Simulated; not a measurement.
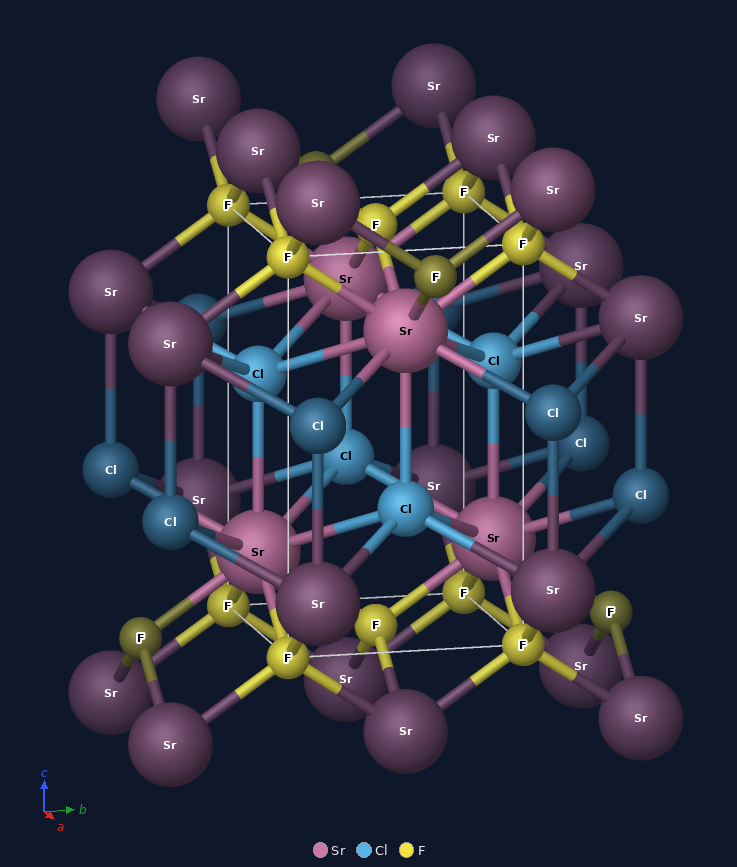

Ball-and-stick representation of a periodic structure, projected slightly off an axis. The parallelepiped is the conventional unit cell. Neighbours across the faces are drawn wherever a bond reaches them, in fainter colours.

SrClF, PbFCl type, space group P4/nmm (No. 129), a = 4.166 Å, b = 4.166 Å, c = 7.054 Å, α = 90.00°, β = 90.00°, γ = 90.00°. The structure comes from a structure as deposited in the Crystallography Open Database. Earlier steps of the study may have refined or changed the cell and positions. An electronic-structure calculation with the program was run on it.

This one geometry was computed with an electronic-structure code (DFT, plane waves, PAW) at four levels of theory: PBE, PBEsol, r2SCAN and PBE with spin-orbit coupling.

> Which level gives the highest pressure at this volume, and what does that say about its equilibrium volume?

Highest: PBE (0.0 GPa) and PBE with spin-orbit coupling (0.0 GPa), which points to the largest equilibrium volume. Lowest, with the smallest volume: PBEsol (-3.0 GPa). Levels within 0.5 GPa of each other can't be told apart.

> How does the band gap change with the level of theory?

PBEsol: a gap of 5.76 eV, direct; PBE with spin-orbit coupling: a gap of 5.90 eV, direct; PBE: a gap of 5.95 eV, direct; r2SCAN: a gap of 6.52 eV, direct.

> Collect the results in a table.

| level | cutoff (eV) | k-mesh of the run's cell | gap (eV) | pressure (GPa) |
| --- | --- | --- | --- | --- |
| PBE | 420 | 6×6×4 | 5.95 | 0.0 |
| PBEsol | 420 | 6×6×4 | 5.76 | -3.0 |
| r2SCAN | 500 | 6×6×4 | 6.52 | -1.7 |
| PBE with spin-orbit coupling | 420 | 6×6×4 | 5.90 | 0.0 |

Gaps are taken on the k-mesh, the band path or extra points of each run.

Wall times with 6 atoms in the input: PBEsol single point, 47 s; PBE single point, 48 s; r2SCAN single point, 60 s; PBE single point with spin-orbit coupling, 86 s. They ran on one thread of Intel Xeon 6975P-C (Granite Rapids). Launch command: `dft run input.yaml --threads 1 --pin off --max-ram 2560MiB --backend cpu --events-out ev --progress --plain --runs-dir out`. Each time covers all that its run computed. The hosts were shared, and the program was a development build.
